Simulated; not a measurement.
# Energy of Si along a shift of atoms along one path

System: Si (R-3m, 4 atoms in the cell).
Method: DFT PBE, scalar-relativistic, plane waves, PAW, no spin polarisation.

The 8 runs differ only in the geometry, by a shift of atoms along one path in a fixed cell. The shift s is measured from run 5: Si2 moves along the Cartesian direction (−0.58, −0.58, 0.58), and Si1, Si3 and Si4 with it in fixed proportion. The structure derives from an entry of the Crystallography Open Database.

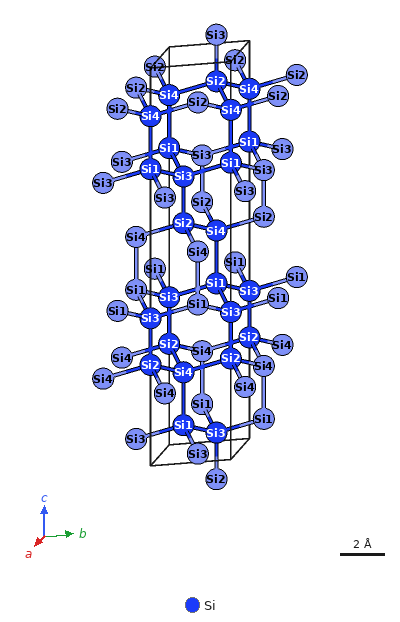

Figure 1. The structure of run 5 (ball-and-stick view of the cell 3 times as large as that of the calculation, set on its symmetry axes, seen slightly off an axis; neighbours outside the cell are drawn fainter; atoms are numbered from 1 in the order of the input).

**Input of run 5**
```yaml
crystal:
  lattice:
    - [0.0, -2.7348811941, -2.7348811941]
    - [-2.7348811941, 0.0, -2.7348811941]
    - [2.7348811941, 2.7348811941, -5.4697623882]
  atoms:
    - { symbol: Si, position: [0.7460417495, 0.7460417495, 0.7618747215] }
    - { symbol: Si, position: [0.2539582505, 0.2539582505, 0.2381252785] }
    - { symbol: Si, position: [0.3710417495, 0.3710417495, 0.8868747215] }
    - { symbol: Si, position: [0.8789582505, 0.8789582505, 0.3631252785] }
basis:
  ecutwfc: 420
kpoints:
  mp_grid: { grid: [12, 12, 8] }
hamiltonian:
  xc: pbe
scf:
  occupations: { method: gaussian, width: 0.05 }
output:
  forces: true
  stress: true
  eigenvalues: true
```

Command:
```bash
dft run input.yaml --threads 2 --pin off --max-ram 5120MiB --backend cpu --events-out ev --progress --plain --runs-dir out
```

Lattice vectors (Å) and fractional positions of run 5:
```
   0.000000   -2.734881   -2.734881
  -2.734881    0.000000   -2.734881
   2.734881    2.734881   -5.469762
Si  0.746042  0.746042  0.761875
Si  0.253958  0.253958  0.238125
Si  0.371042  0.371042  0.886875
Si  0.878958  0.878958  0.363125
```

Run 3 differs from it as follows:
```diff
-    - { symbol: Si, position: [0.7460417495, 0.7460417495, 0.7618747215] }
-    - { symbol: Si, position: [0.2539582505, 0.2539582505, 0.2381252785] }
-    - { symbol: Si, position: [0.3710417495, 0.3710417495, 0.8868747215] }
-    - { symbol: Si, position: [0.8789582505, 0.8789582505, 0.3631252785] }
+    - { symbol: Si, position: [0.7486805832, 0.7486805832, 0.7539582405] }
+    - { symbol: Si, position: [0.2513194168, 0.2513194168, 0.2460417595] }
+    - { symbol: Si, position: [0.3736805832, 0.3736805832, 0.8789582405] }
+    - { symbol: Si, position: [0.8763194168, 0.8763194168, 0.3710417595] }
```

**Results, with one run withheld**

```csv
run,shift s of Si2 (Å),"free energy per atom, from the lowest run given (meV)",pressure (GPa),gap on the mesh (eV),force along the path (eV/Å)
1,−0.2750,369.02,7.32,0.16,18.151
2,−0.1750,65.15,1.73,0.52,7.170
3,−0.0500,?,?,?,?
4,−0.0250,0.00,0.44,0.60,−3.366
5,0.0000,26.65,0.97,0.56,−5.184
6,0.0500,116.76,2.72,0.44,−9.387
7,0.0750,183.12,3.97,0.35,−11.903
8,0.1000,266.33,5.49,0.26,−14.795
```

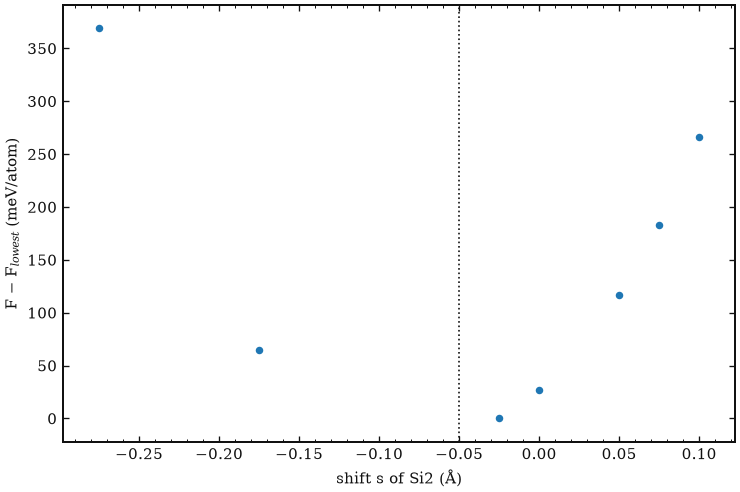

Figure 2. Free energy per atom of the runs given; the dotted line marks run 3.

Fit the runs given and predict run 3.

A cubic polynomial in the coordinate, fitted to the 7 runs given, misses them by at most 4.70 meV per atom. With x = s + 0.0357, it reads F = −13.82 + 776.9 x + 9503.8 x² − 1745.7 x³ (meV per atom). At run 3 it gives −22.98 meV per atom, and the run itself gives −15.65. The slope of the fit gives a force −dF/ds of −2.016 eV/Å along the path (summed over the atoms that move), and the printed forces give −1.656 eV/Å. The fit has its minimum at s = −0.0761 Å. The gap on the mesh lies between 0.16 eV (run 1) and 0.62 eV (run 3); run 3 has 0.62 eV. These are gaps of this functional on this mesh, which can miss the band edges; they aren't the measured gap.

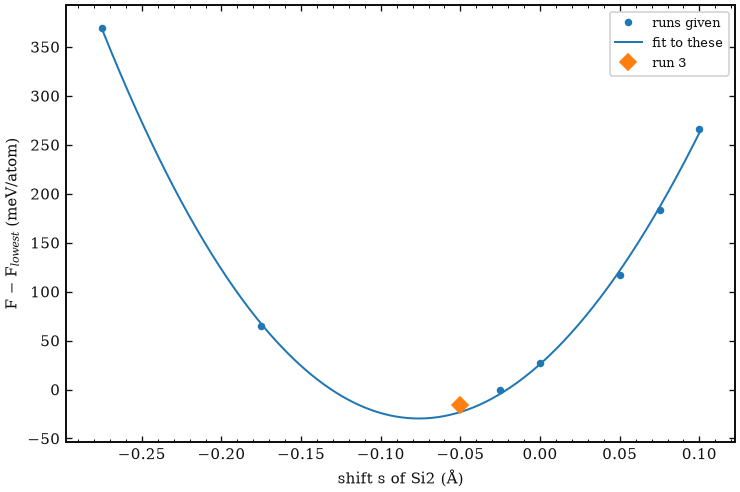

Figure 3. The fit and the withheld run.

**Output, shortened to warnings, some set-up lines, iterations and results (run 3)**
```
Warning: crystal.symmetry: narrowed to the stabiliser of the k-point mesh — unitary ops 12 → 4; excluded 8 operations that carry a point of the 12×12×8 mesh (shift [0, 0, 0]) off the mesh (the run samples exactly the mesh kpoints.mp_grid names, as under crystal.symmetry.detect: false, and its converged state has the mesh's symmetry, not the crystal's; ε∞, the Born charges and the force constants …
Basis set: ecut = 420 eV, 1617 PW (Γ), exchange–correlation on 54×54×90 points (8 copies of the dense FFT grid, shifted against one another)
Symmetry: 4 space group operations
k-points: 320 of 1152
Initial density: superposition of atomic densities (neutral atoms: chi_scale 0, normalization atom), corrected by the library's trained network
[...]
SCF iter   1: F=—  HF=-2543.219207 eV  |F-HF|=—  |Δ(HF+E_count)|=         —  Δρ=1.28e-3  dr2=1.04e-3  ethr=1.77e-3  ⟨swp⟩=6.3  Hψ=28011  notcnv=0
SCF iter   2: F=—  HF=-2543.219871 eV  |F-HF|=—  |Δ(HF+E_count)|=   6.64e-4  Δρ=5.95e-4  dr2=3.44e-4  ethr=6.51e-6  ⟨swp⟩=2.1  Hψ=8685  notcnv=0
SCF iter   3: F=—  HF=-2543.219955 eV  |F-HF|=—  |Δ(HF+E_count)|=   8.34e-5  Δρ=3.33e-4  dr2=2.73e-4  ethr=2.15e-6  ⟨swp⟩=2.0  Hψ=5490  notcnv=0
SCF iter   4: F=—  HF=-2543.219922 eV  |F-HF|=—  |Δ(HF+E_count)|=   3.26e-5  Δρ=5.20e-5  dr2=1.06e-6  ethr=1.71e-6  ⟨swp⟩=2.0  Hψ=5177  notcnv=0
SCF iter   5: F=—  HF=-2543.219929 eV  |F-HF|=—  |Δ(HF+E_count)|=   7.46e-6  Δρ=1.09e-5  dr2=7.52e-8  ethr=6.63e-9  ⟨swp⟩=2.0  Hψ=6394  notcnv=0
SCF iter   6: F=-2543.219930 eV  HF=-2543.219930 eV  |F-HF|=2.56e-9  |Δ(HF+E_count)|=   3.49e-8  Δρ=2.63e-6  dr2=3.93e-9  ethr=4.70e-10  ⟨swp⟩=2.8  Hψ=16792  notcnv=0
SCF 1 converged in 6 iterations: F = -2543.219930 eV  dr2 = 3.93e-9
SCF converged after 6 iterations
Free energy (F): -2543.219930 eV
Harris-Foulkes:  -2543.219930 eV  (|F-HF|=2.56e-9)
Internal energy: -2543.219930 eV  (E = F + TS)
E sigma→0 (E₀):  -2543.219930 eV
Fermi energy:    6.315687 eV
--- Per-component energies (eV) ---
  E_band       = 16.023795
  E_kinetic    = 160.326105
  E_local      = -112.672001  (includes V_loc(G=0)·N_el)
  E_nonlocal   = 103.541349
  E_hartree    = 30.504846
  E_xc         = -220.266435
  E_vxc        = -186.333271  (∫ρ·V_xc dr)
  E_paw        = -2051.062731  (= ΣΔE_a)
  E_vpaw       = -9.848020  (= ΣTr[D̂ρ^β])
  E_aug_tail   = 0.000025  (compensation charges beyond the density's cutoff)
  E_ewald      = -453.591088
  E_smearing   = -0.000000  (= −TS)
  E_closure    = -0.000000  (closes the sum)
  Σ components = -2543.219930   (vs F -2543.219930, Δ=0.00e0)
--- Forces (eV/Å), atoms counted from 1 ---
  atom   1  Si    -0.21698141    -0.21698141     0.21699010
  atom   2  Si     0.26103493     0.26103493    -0.26102532
  atom   3  Si    -0.26103493    -0.26103493     0.26102532
  atom   4  Si     0.21698141     0.21698141    -0.21699010
  max |Σ_I F_I| component: 5.55e-17 eV/Å
--- Stress (GPa, compression-positive) ---
        0.127226       0.098419      -0.098410
        0.098419       0.127226      -0.098410
       -0.098410      -0.098410       0.127250
  P = ⅓ Tr σ = 0.1272 GPa (1.272 kbar)
```

The program warns: the k-point mesh lowers the symmetry that the run can use.

Cost: 8 timed runs behind this (PBE single point; inputs of 4 atoms) took 9.2 to 14 s of wall time each (median 12 s), on 2 threads of Intel Xeon at 2.7 GHz. The hosts were shared, and the program was a development build.
